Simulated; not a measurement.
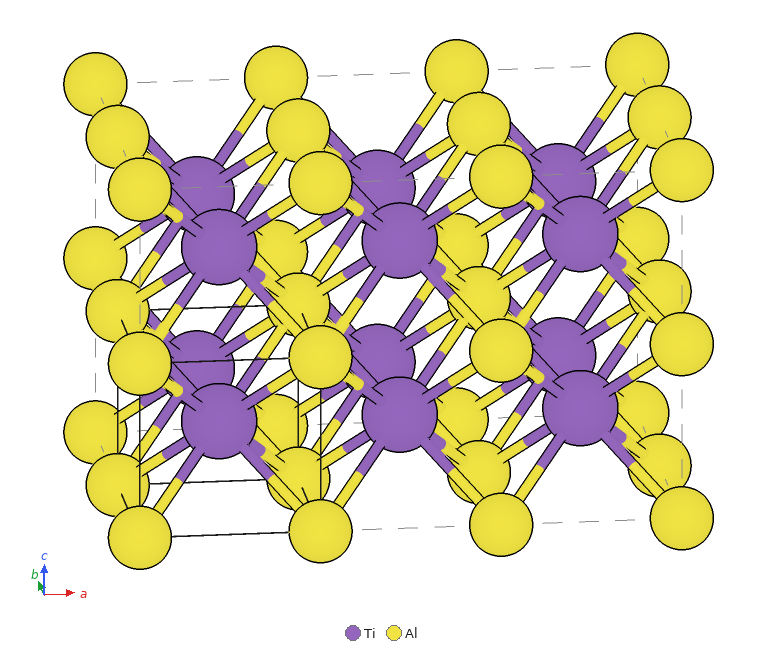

Shown here is a ball-and-stick view of the crystal, taken from a general direction. A block of 3×2×2 cells is shown, with one conventional unit cell in solid outline. Cell: a = 3.018 Å, b = 3.018 Å, c = 3.018 Å, α = 90.00°, β = 90.00°, γ = 90.00°.

Describe the arrangement of the atoms.

The structure is one of TiAl. It is primitive cubic, space group Pm-3m (No. 221). It belongs to the family called caesium chloride (CsCl, B2) type. Cell content 1 Ti, 1 Al; Z = 1. Each Ti atom is coordinated by eight Al in a cubic arrangement at about 2.6 Å. Al is coordinated by eight Ti in a cubic arrangement at about 2.6 Å. Some metal-metal contacts may not be counted. The bonds build a three-dimensional framework.

It goes back to a structure based on an entry of the Crystallography Open Database. Earlier steps of the study may have refined or changed the cell and positions. A calculation with the program used it as input.

At this level of theory the cell isn't at rest (compressed, at 25 GPa), so its distances can differ from those at equilibrium, the more so the softer the solid.

Time and hardware: a run of the PBE single point behind this (2 atoms in its input) needed 0.76 s of wall time on one thread of Arm Neoverse V1. Launch command: `dft run input.yaml --threads 1 --pin off --max-ram 2560MiB --backend cpu --events-out ev --progress --plain --runs-dir out`. The host was shared with other jobs. The program was a development build.
